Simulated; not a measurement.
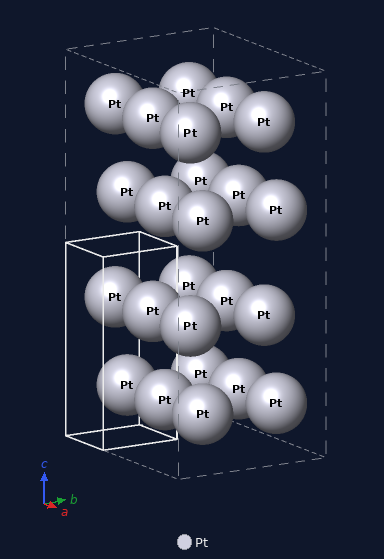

View slightly off an axis, drawn as a spheres-only model. 3×2×2 cells are drawn; the solid outline is the simulation cell.

The input file of the run:
```yaml
crystal:
  lattice:
    - [3.0712404976, 0.0, 0.0]
    - [-1.5356202488, 2.3908065546, 0.0]
    - [0.0, 0.0, 4.792134]
  atoms:
    - { symbol: Pt, position: [0.6666666667, 0.3333333333, 0.75] }
    - { symbol: Pt, position: [0.3333333333, 0.6666666667, 0.25] }
basis:
  ecutwfc: 420
kpoints:
  mp_grid: { grid: [18, 18, 10] }
hamiltonian:
  xc: pbesol
scf:
  occupations: { method: gaussian, width: 0.15 }
output:
  forces: true
  stress: true
  eigenvalues: true
```
Run as:
```sh
dft run input.yaml --threads 1 --pin off --max-ram 2560MiB --backend cpu --events-out ev --progress --plain --runs-dir out
```

Theory: DFT PBEsol, scalar-relativistic, plane waves, PAW. Numerical settings: plane waves up to 420 eV, Brillouin-zone sampling on an 18×18×10 mesh, Gaussian smearing of 0.15 eV, no spin polarisation.

Is it conducting or gapped at this level?

No gap: in this calculation bands cross the Fermi level.

Under what pressure is the structure?

The computed pressure is -27.2 GPa (stretched: it would shrink). The stress isn't hydrostatic: its largest component is 29.1 GPa in size.

The model was built from a structure listed in the Materials Project. The cell was then strained or its atoms displaced on purpose. It was run through an electronic-structure code as a DFT input.

At this level of theory the run's own cell isn't at rest (stretched, at -27 GPa), so its distances can differ from those at equilibrium, the more so the softer the solid.

The PBEsol single point behind this (2 atoms in its input) took 19 s of wall time on one thread of Intel Xeon at 2.7 GHz, with a peak memory of 0.59 GiB. The host was shared with other jobs. The program was a development build.
